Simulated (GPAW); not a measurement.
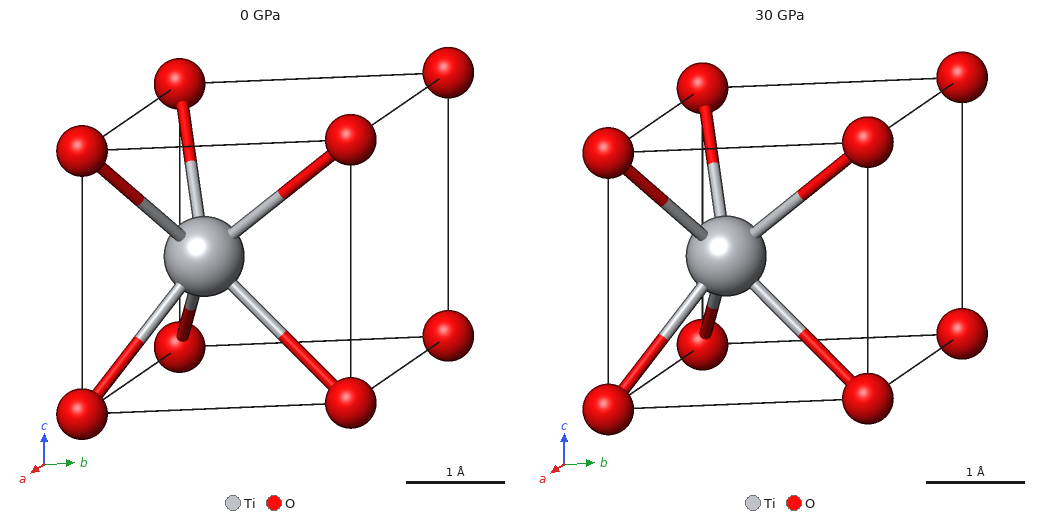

TiO, tungsten carbide (WC) type, space group P-6m2 (No. 187), relaxed (cell and atoms) under a series of hydrostatic pressures; the conventional cell is drawn at the lowest and the highest, to one scale (sticks follow a distance rule). The start was a structure as deposited in the Crystallography Open Database.

Alike in all runs: GPAW 26.7.0; functional PBEsol; potentials PAW data sets generated in the run's folder for this functional; cutoff 800 eV; k mesh 7 × 7 × 6 on the run's cell of 2 atoms; occupations fermi-dirac, width 0.05 eV; no spin polarisation; no spin-orbit coupling.

| pressure (GPa) | volume (Å³/atom) | a (Å) | c (Å) |
| --- | --- | --- | --- |
| -0.1 | 9.467 | 2.794 | 2.802 |
| 1.9 | ? | ? | ? |
| 4.9 | 9.293 | 2.775 | 2.787 |
| 9.9 | 9.133 | 2.758 | 2.774 |
| 19.9 | 8.851 | 2.726 | 2.750 |
| 29.8 | 8.613 | 2.699 | 2.731 |

Question: Fit a third-order Birch-Murnaghan equation to the rows given and use it to fill in the volume that is left out.

Answer: The fit gives V0 = 9.46 Å³/atom, B0 = 258 GPa and B0′ = 4.3, which puts the volume at 1.9 GPa at 9.40 Å³/atom. The run gave volume 9.395 Å³/atom; a 2.786 Å; c 2.796 Å.

Question: Which axis yields most up to 30 GPa?

Answer: The a axis: a −3.4 %, c −2.5 %, against −9.0 % in volume.

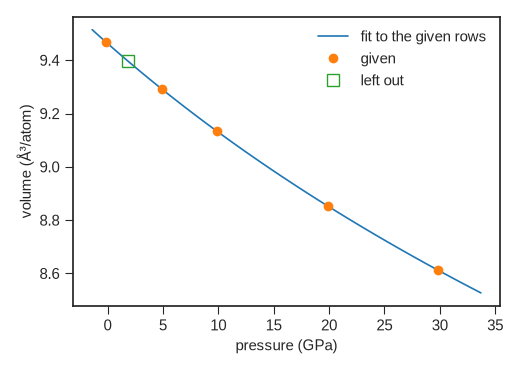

Volume against pressure, with the fit. The structure was kept in its own symmetry, so a change to another phase within this range wouldn't be seen.

Caveat: later steps reuse the first step's grids.

Cost: 6 timed runs behind this (PBEsol cell relaxation; inputs of 2 atoms) took 62 to 68 s of wall time each (median 65 s), on one thread of Arm Neoverse V2. The hosts were shared, so the times are rough.
